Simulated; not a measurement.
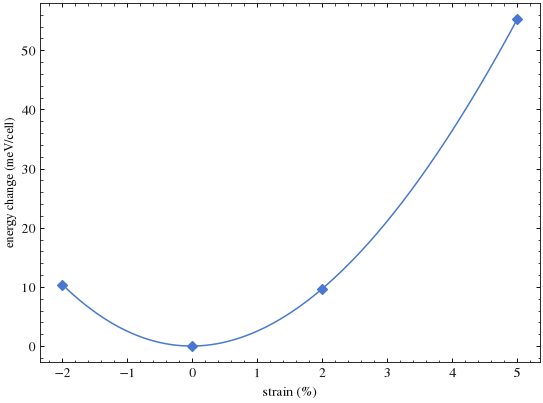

Energy change against strain for SnSe₂ (a slab or sheet, periodic in two directions).

The energy rises on both sides of the starting structure, which is therefore the lowest of these points. The energy change is 10.40 meV/cell at strain −2 % and 55.22 meV/cell at 5 %; the lowest computed point is at strain 0 % (0.00 meV/cell).

Method: a free-standing sheet under strain in its plane, atoms relaxed at each strain, energy counts from the given unstrained cell, the sheet is isolated along c, plane waves with PAW datasets, Γ-centred k mesh. Level: PBE with D3(BJ), no spin polarisation.

- wave cutoff: 420 eV
- k mesh: 12×12×1
- occupations: Gaussian
- smearing width: 0.02 eV
- boundary: isolated
- strain kind: along x

Starting cell:
```xyz
3
Lattice="3.8247 0.0000 0.0000 -1.9123 3.3123 0.0000 0.0000 0.0000 32.3760" Properties=species:S:1:pos:R:3 pbc="T T T"
Se    1.9124    1.1041   14.5873
Sn    0.0000    0.0000   16.1880
Se    0.0000    2.2082   17.7887
```

Note: a crossing between the sampled k points may be missed.

Wall time of the runs with 3 atoms in the input: PBE+D3(BJ) cell relaxation, 38 s on 2 threads of Arm Neoverse V1; PBE+D3(BJ) relaxation (3 runs), 68 to 99 s each on 2 threads of Intel Xeon at 2.7 GHz. Each time covers all that its run computed. The hosts were shared with other jobs. The program was a development build.
